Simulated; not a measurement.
# Calculations on AlGaN$_{2}$

Part 1: A change

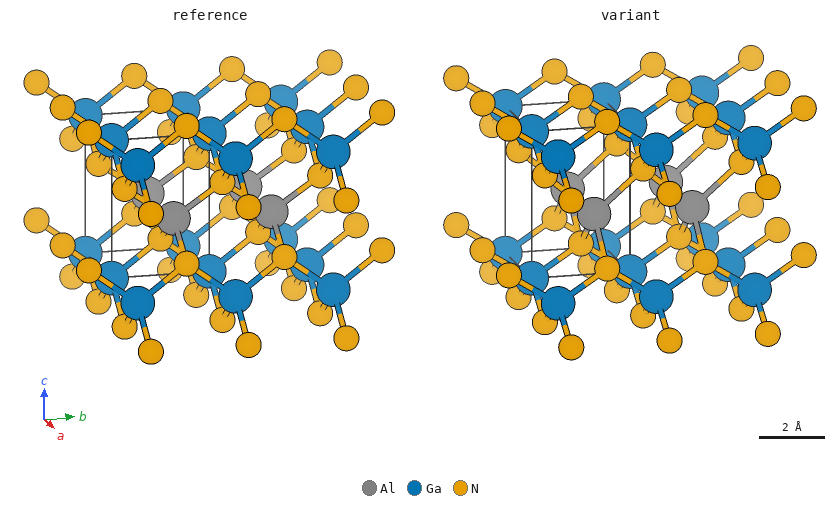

Left: a symmetric starting cell of AlGaN2. Right: the same structure after one change, at the same scale. A ball-and-stick model of the cell of the calculation, repeated 2 × 2 × 1 with one cell outlined, seen slightly off an axis.

Method: DFT PBE, scalar-relativistic, plane waves, PAW. (plane-wave cutoff 420 eV; k-point mesh 10 × 10 × 6; occupations gaussian; smearing width 0.02 eV; no spin polarisation)

Question: What distinguishes the right structure from the left one?

Answer: The cell is strained by +6.5 % along c and +0.5 % across it (volume +7.7 %) and the N atoms are displaced by 0.23 Å relative to the cell. No relaxation follows. The starting cell wasn't computed here and needn't be at equilibrium, so the pressure needn't be due to the change alone.

Question: What does the change do?

Answer: Near-neighbour distances before and after: Al–N 1.891 → 2.077 Å, Ga–N 1.951 → 1.873 Å. The space group stays P-4m2 (No. 115). The pressure is −1.6 GPa (not all of it need come from the change, since the unchanged cell can be under pressure at this level too). The principal stresses (compression positive) are −11.6 GPa along c and 3.4 GPa across it. The largest forces, 4.7 eV/Å, act on 2 N atoms of the calculation's cell. The forces point straight back along the displacements (cosine −1.00).

Part 2: A change

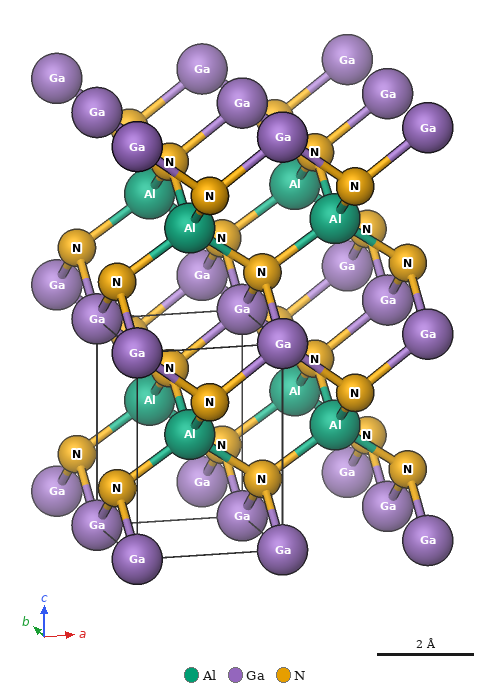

This is a symmetric starting cell of AlGaN$_{2}$. Style: ball-and-stick. Shown: the cell of the calculation, repeated 2 × 2 × 2 with one cell outlined, slightly off an axis.

Theory: DFT PBE, scalar-relativistic, plane waves, PAW. Set-up: plane-wave cutoff 420 eV; k-point mesh 10 × 10 × 6; occupations gaussian; smearing width 0.02 eV; no spin polarisation.

The variant: The cell is strained by −0.9 % along c and +2.1 % across it (volume +3.3 %) and the N atoms are displaced by 0.35 Å relative to the cell. No relaxation follows. The starting cell wasn't computed here and needn't be at equilibrium, so the pressure needn't be due to the change alone.

Predict the response.

The pressure is 14.7 GPa (not all of it need come from the change, since the unchanged cell can be under pressure at this level too). The principal stresses (compression positive) are −6.3 GPa along c and 25.3 GPa across it. The largest forces, 6.7 eV/Å, act on 2 N atoms of the calculation's cell. The forces point straight back along the displacements (cosine −1.00). Some distances before and after: Ga–N 1.951 → 2.194 Å, Al–N 1.891 → 1.747 Å. The space group stays P-4m2 (No. 115).

The changed structure in the same view:

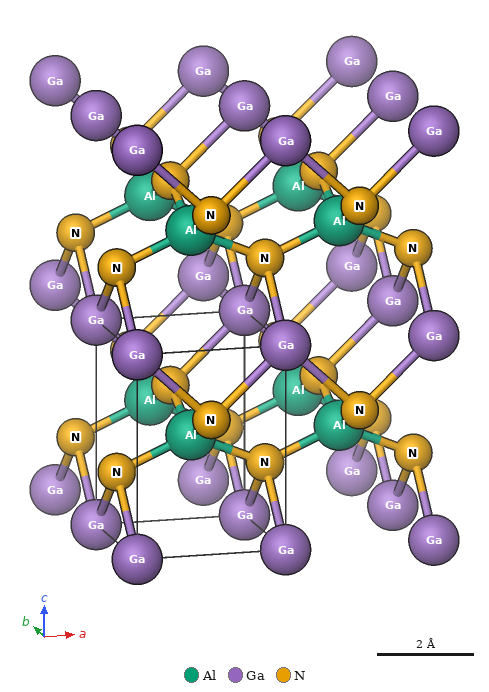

Part 3: Distortion

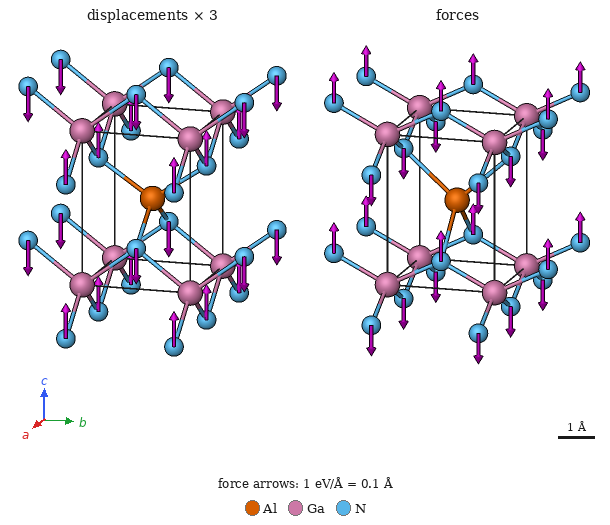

Left: a symmetric starting cell of AlGaN₂, with purple arrows for the displacements applied to it (without the part that the change of the cell carries along). Right: the displaced structure with the computed forces. Besides, the cell is strained by −2.5 % along c and −1.0 % across it (volume −4.4 %). A ball-and-stick model of the cell of the calculation, seen slightly off an axis.

These are results of DFT PBE, scalar-relativistic, plane waves, PAW, not measurements. (plane-wave cutoff 420 eV; k-point mesh 10 × 10 × 6; occupations gaussian; smearing width 0.02 eV; no spin polarisation)

How do the forces relate to the distortion?

The N atoms are displaced by 0.34 Å relative to the cell. No relaxation follows. The starting cell wasn't computed here and needn't be at equilibrium, so the pressure needn't be due to the change alone. The pressure is 36.6 GPa (not all of it need come from the change, since the unchanged cell can be under pressure at this level too). The principal stresses (compression positive) are 14.7 GPa along c and 47.6 GPa across it. The largest forces, 9 eV/Å, act on 2 N atoms of the calculation's cell. The forces point straight back along the displacements (cosine −1.00). Among the bonded contacts that change: Ga–N 1.951 → 1.742 Å, Al–N 1.891 → 2.074 Å. The space group stays P-4m2 (No. 115).

Part 4: Distortion

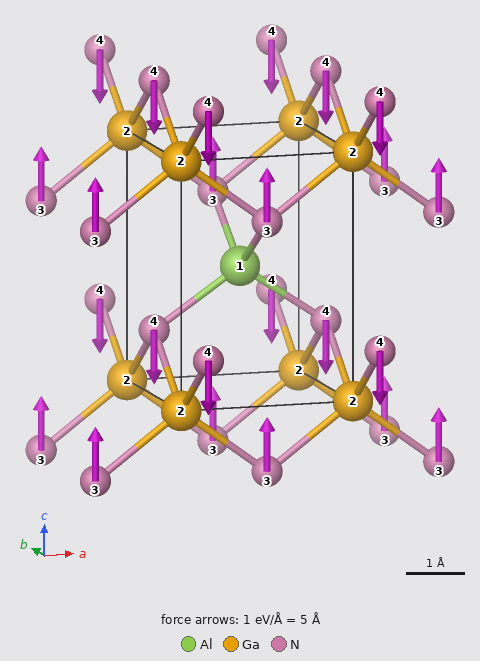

A changed version of a symmetric starting cell of AlGaN2, with the computed forces as purple arrows. Besides, all lengths are scaled by +0.4 % (volume +1.2 %). Style: ball-and-stick. Shown: the cell of the calculation, slightly off an axis.

Computed with DFT LDA, scalar-relativistic, plane waves, PAW. Settings: plane-wave cutoff 420 eV; k-point mesh 10 × 10 × 6; occupations gaussian; smearing width 0.02 eV; no spin polarisation.

Where do the forces point?

Answer. The atoms keep their fractional coordinates. No relaxation follows. The starting cell wasn't computed here and needn't be at equilibrium, so the pressure needn't be due to the change alone. Among the bonded contacts that change: Ga–N 1.951 → 1.959 Å, Al–N 1.891 → 1.899 Å. The space group stays P-4m2 (No. 115). The pressure is −7.1 GPa (not all of it need come from the change, since the unchanged cell can be under pressure at this level too). The principal stresses (compression positive) are −7.2 GPa along c and −7.0 GPa across it. The largest forces, 0.19 eV/Å, act on N3 and N4; on N4 it points along −c.

Wall-clock times with 4 atoms in the input: PBE single point (3 runs), 6.7 to 7.1 s each; LDA single point, 7.1 s. They ran on one thread (processor not recorded). Each time covers all that its run computed. The program was a development build.
